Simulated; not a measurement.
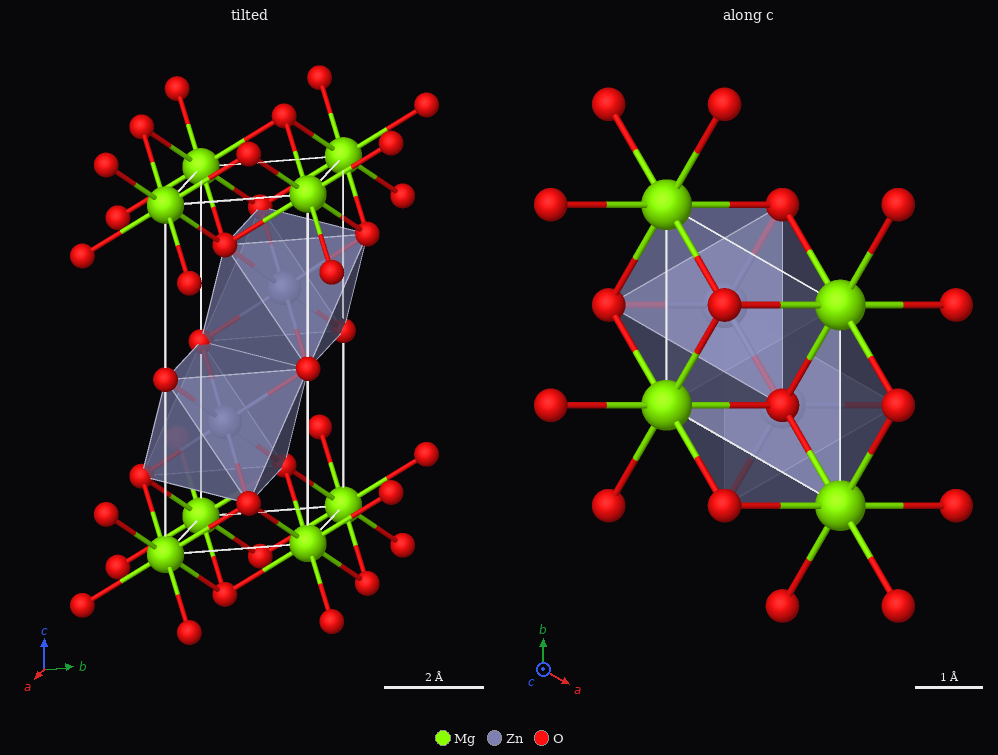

Figure: polyhedral view slightly off an axis and along the c axis. The conventional unit cell is outlined; an atom on or near a face, edge or corner is repeated at each equivalent position. A few atoms beyond the faces are included.

MgZn₂O₃, space group P-3m1 (No. 164), a = 3.006 Å, b = 3.006 Å, c = 7.343 Å, α = 90.00°, β = 90.00°, γ = 120.00°. Its origin is a structure listed in the Materials Project. Earlier steps of the study may have refined or changed the cell and positions. It was run through an electronic-structure code as a DFT input.

This one geometry was computed with an electronic-structure code (DFT, plane waves, PAW) at four levels of theory: PBE0, PBE, r2SCAN and HSE06. It was relaxed beforehand with r2SCAN.

**Which level gives the highest pressure at this volume, and what does that say about its equilibrium volume?**

Highest: PBE (7.2 GPa), which points to the largest equilibrium volume. Lowest, with the smallest volume: PBE0 (0.4 GPa), r2SCAN (0.0 GPa) and HSE06 (0.5 GPa). Levels within 0.5 GPa of each other can't be told apart.

**How does the band gap change with the level of theory?**

PBE: a gap of 1.97 eV, direct; r2SCAN: a gap of 2.62 eV, direct; HSE06: a gap of 3.76 eV, direct; PBE0: a gap of 4.48 eV, direct.

**Collect the results in a table.**

| level | cutoff (eV) | k-mesh of the run's cell | gap (eV) | pressure (GPa) |
| --- | --- | --- | --- | --- |
| PBE0 | 420 | 6×6×2 | 4.48 | 0.4 |
| PBE | 420 | 12×12×4 | 1.97 | 7.2 |
| r2SCAN | 500 | 12×12×4 | 2.62 | 0.0 |
| HSE06 | 420 | 6×6×2 | 3.76 | 0.5 |

Gaps are taken on the k-mesh, the band path or extra points of each run.

Wall-clock times with 6 atoms in the input: PBE band structure, 3 s; r2SCAN single point, 4.9 s; PBE0 single point, 31 s; HSE06 single point, 31 s. They ran on 4 threads of Arm Neoverse V1. Launch command: `dft run input.yaml --threads 4 --pin off --max-ram 6451MiB --backend cpu --events-out ev --progress --plain --runs-dir out`. The times give a sense of scale, and aren't a controlled comparison. The hosts were shared, so the times are rough. The program was a development build.
